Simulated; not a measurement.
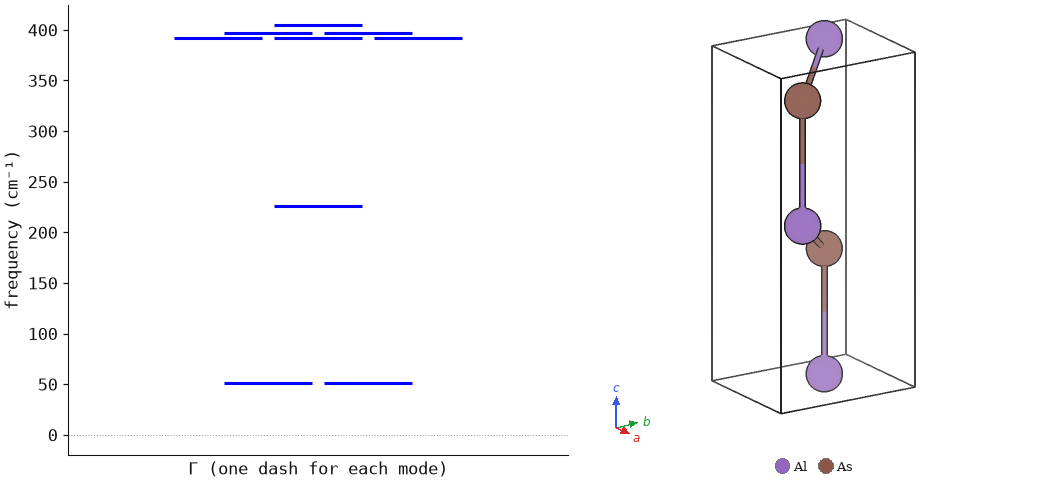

The picture above shows the zone-centre optical phonon frequencies (the three acoustic modes are left out) for AlAs, space group P6_3mc (No. 186). The conventional cell is drawn beside the plot.

Structure:
```yaml
crystal:
  lattice:
    - [3.87361, 0.00000, 0.00000]
    - [-1.93681, 3.35465, 0.00000]
    - [0.00000, 0.00000, 6.37980]
  atoms:
    - { symbol: Al, position: [0.33333, 0.66667, 0.00112] }
    - { symbol: Al, position: [0.66667, 0.33333, 0.50112] }
    - { symbol: As, position: [0.33333, 0.66667, 0.37488] }
    - { symbol: As, position: [0.66667, 0.33333, 0.87488] }
```

Computed with an electronic-structure code: harmonic phonon frequencies at the zone centre with atoms at rest in the given cell, without the long-range term of polar modes, the three translations left out, imaginary frequencies are negative; plane waves with PAW datasets, Γ-centred k mesh. Level: PBE, no spin polarisation.

```
      setting            value
  wave cutoff           420 eV
       k mesh          12×12×4
  occupations            fixed
     pressure           11 GPa
phonon method  linear response
```

This calculation gives: highest mode 404.7 cm⁻¹ and lowest optical mode 51.2 cm⁻¹.

Now the cell is expanded by 6.3 % in volume, to 22.02 Å³/atom, with shape and atoms relaxed (pressure 5 GPa against 11). Predict the effect.

The highest mode falls from 404.7 to 376.7 cm⁻¹ (−6.9 %) and the lowest optical mode rises from 51.2 to 62.9 cm⁻¹ (+23 %). The shift of the highest mode amounts to a Grüneisen parameter of 1.18.

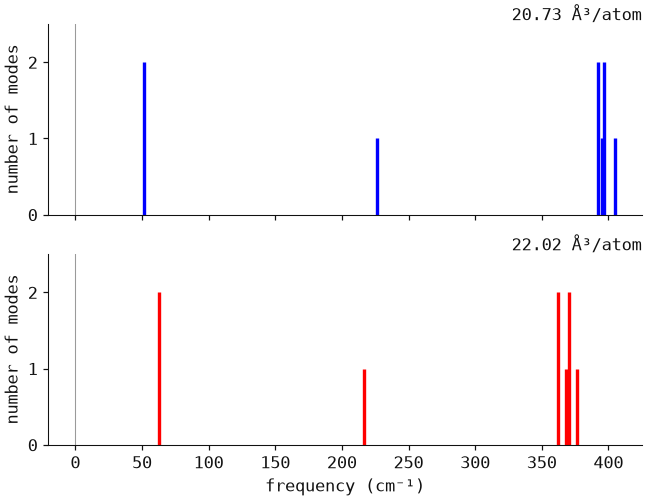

The two results together.

For both, limits of the calculation: response not fully shown to be converged on the k mesh.

Timing: of two timed runs behind this (PBE phonon), the shorter took 6.1 min of wall time and the longer 6.7 min, on one thread of Arm Neoverse V1. Launch command: `dft run input.yaml --threads 1 --pin off --max-ram 3072MiB --backend cpu --events-out ev --progress --plain --runs-dir out`. The hosts were shared, and the program was a development build.
